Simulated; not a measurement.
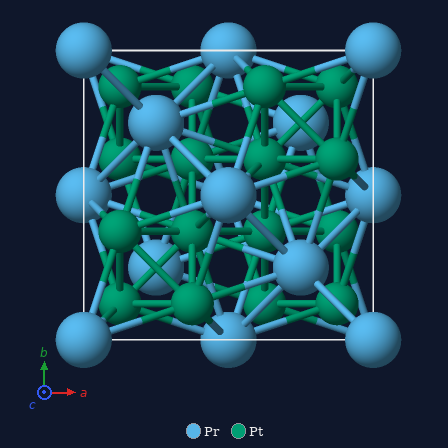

A ball-and-stick rendering, viewed along the c axis. Atoms at the boundary of the conventional unit cell (the box) are drawn once for each face, edge or corner they touch.

The box has a = 7.707 Å, b = 7.707 Å, c = 7.707 Å, α = 90.00°, β = 90.00°, γ = 90.00°.

The composition is PrPt2.

Identify the Bravais lattice.

Face-centred cubic.

Which atoms are bonded to Pt?

Each Pt has six Pr and six Pt (about 3.2 Å to Pr, 2.7 Å to Pt).

What extended units do the bonds make?

The bonds build a three-dimensional framework.

The picture shows a structure as deposited in the Crystallography Open Database, scaled to 99.9 % of the listed volume; the geometry isn't optimised. A calculation with the program used it as input.

At this level of theory the cell isn't at rest (compressed, at 9 GPa), so its distances can differ from those at equilibrium, the more so the softer the solid.

Timing: the run behind this (6 atoms in its input) took 2.3 min of wall time on one thread (processor not recorded). The program was a development build.
